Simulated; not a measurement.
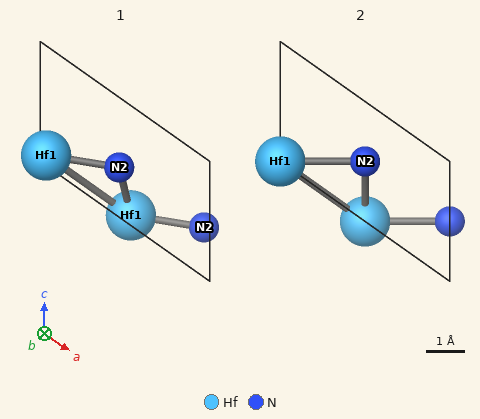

Two geometries of a crystal of HfN (set up in P1), drawn at one scale. One is the start of a relaxation, the other its converged end. A ball-and-stick model of the larger cell on standard axes (2 times the calculation's cell), seen along the b axis.

Theory: DFT PBE, scalar-relativistic, plane waves, PAW. Set-up: plane-wave cutoff 420 eV; k-point mesh 12 × 12 × 12; occupations gaussian; smearing width 0.15 eV; no spin polarisation; cell and atoms relaxed; force threshold 0.01 eV/Å; at most 80 steps.

### Which one is relaxed?

Structure 2 is the relaxed one. After 4 accepted moves (5 points after the start) the energy has fallen by 528 meV per atom. The largest force component goes from 3.3 to 0.00053 eV/Å. The pressure goes from 23.06 to 0.01 GPa. The SCF was repeated once at an unchanged geometry on a basis and grid sized afresh for the cell, which shifted the energy by less than 0.05 meV per atom at most. The largest moves relative to the cell, 0.22 Å, are those of Hf1 and N2. N2 goes roughly along [1 0 3]. By element the largest moves are N 0.22 Å, Hf 0.22 Å. The drawn cell changes at constant volume: a 5.570 → 5.569 Å (0.0 %), b = c unchanged at 3.216 Å. Among the contacts that change: Hf1–N2 2.607 → 2.273 Å, Hf1–N2 (another image) 1.987 → 2.273 Å, Hf1–N2 (another image) 2.542 → 2.274 Å, Hf1–N2 (another image) 2.521 → 2.274 Å. Among the angles between lasting bonds that change: Hf1–N2–Hf1 160.1° → 180.0°, Hf1–N2–Hf1 160.8° → 180.0°, Hf1–N2–Hf1 163.5° → 180.0°. Within 0.06 Å the space group is Cm at the start and Fm-3m at the end; at a tighter tolerance it can be lower.

Time and hardware: the PBE cell relaxation behind this (2 atoms in its input) took 2 min of wall time on 2 threads of Arm Neoverse V2, with a peak memory of 0.73 GiB. Launch command: `dft run input.yaml --threads 2 --pin off --max-ram 5120MiB --backend cpu --events-out ev --progress --plain --runs-dir out`. The host was shared, and the program was a development build.
